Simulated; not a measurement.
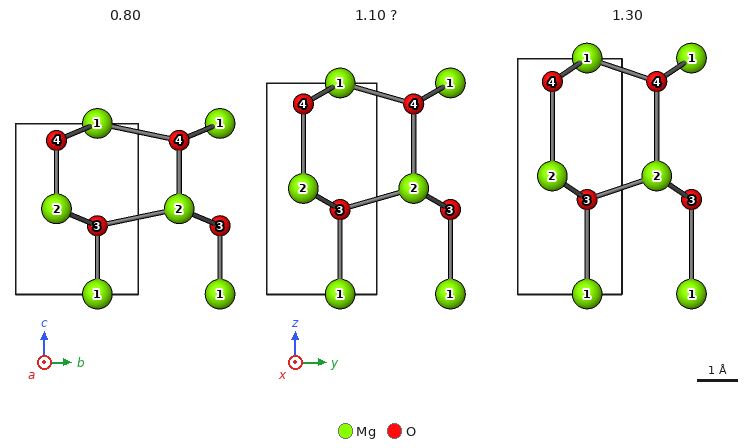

Crystalline MgO (P6_3mc): the ratio of the cell's length along z to its lengths across, counted as 1 for the reference, is changed at fixed volume (a c/a path), with the atoms kept at their fractional coordinates. x, y and z are the Cartesian axes of the input. The picture is a ball-and-stick view of the cell of the calculation, repeated 2 × 2 × 1 with one cell outlined, seen along the a axis.

The calculation used an electronic-structure code, DFT PBE, scalar-relativistic, plane waves, PAW. Set-up: plane-wave cutoff 420 eV; k-point mesh 9 × 9 × 6; occupations gaussian; smearing width 0.05 eV; no spin polarisation. Energies (free energies at the smearing named) are counted from the cell as listed in its source, which wasn't relaxed.

| axial ratio over its reference value | ΔE (meV/atom) |
| --- | --- |
| 0.80 | 279 |
| 0.85 | 141 |
| 0.92 | 36 |
| 0.96 | 9 |
| 1.00 | 0 |
| 1.05 | 11 |
| 1.10 | ? |
| 1.20 | 148 |
| 1.30 | 303 |

Fill in the missing row.

Answer. A straight line between the two neighbours gives 57 meV/atom. A cubic through the four nearest rows (1.00, 1.05, 1.20, 1.30) gives, with Lagrange weights, (−0.3333)(0) + (1.0667)(11) + (0.3333)(148) + (−0.0667)(303) = 41 meV/atom. The calculation gives 41 meV/atom, so the cubic is right to the digits shown and the straight line 16 meV/atom too high, as the curve bends upwards here.

The whole profile:

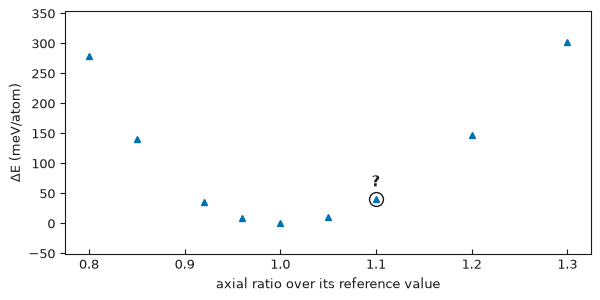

Time and hardware: 9 of the runs behind this (PBE single point; inputs of 4 atoms) took 3.4 to 3.9 s of wall time each (median 3.6 s), on one thread (processor not recorded). The program was a development build.
